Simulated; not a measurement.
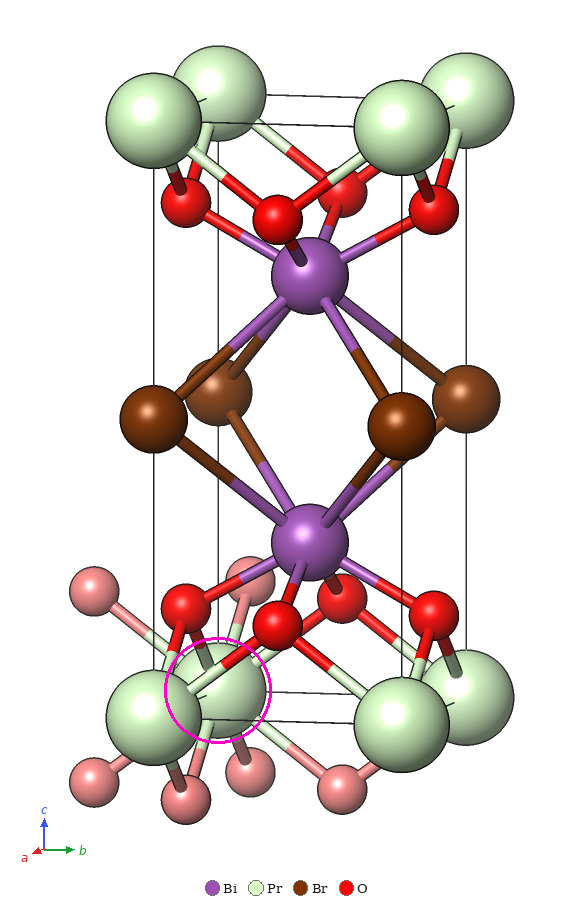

Ball-and-stick representation of a periodic structure, projected slightly off an axis. The conventional unit cell is outlined; an atom on or near a face, edge or corner is repeated at each equivalent position. The neighbours of the ringed atom that lie outside the box are added in fainter colours.

Cell dimensions are a = 3.97 Å, b = 3.97 Å, c = 9.30 Å, α = 90.00°, β = 90.00°, γ = 90.00°.

What composition does the cell have?

Answer. PrBi₂BrO₄. The cell holds 1 Pr, 2 Bi, 1 Br, 4 O, counting shared atoms by their share.

Name the atom inside the ring and give its neighbours.

Answer. It is the only praseodymium atom in the cell, bonded to eight O in a cubic arrangement at about 2.5 Å.

Which space group does it belong to?

Answer. P4/mmm (No. 123), with Bi on 2h, Pr on 1a, Br on 1b and O on 4i.

Describe the environment of the Bi atoms.

Answer. Four Br and four O (about 3.5 Å to Br, 2.3 Å to O).

How far does the bonding extend?

Answer. The bonds build a three-dimensional framework.

The picture shows a structure as deposited in the Crystallography Open Database, scaled to 102.4 % of the listed volume; the geometry isn't optimised. It was run through an electronic-structure code as a DFT input.

Time and hardware: the run behind this (8 atoms in its input) needed 32 s of wall time on one thread (processor not recorded). The program was a development build.
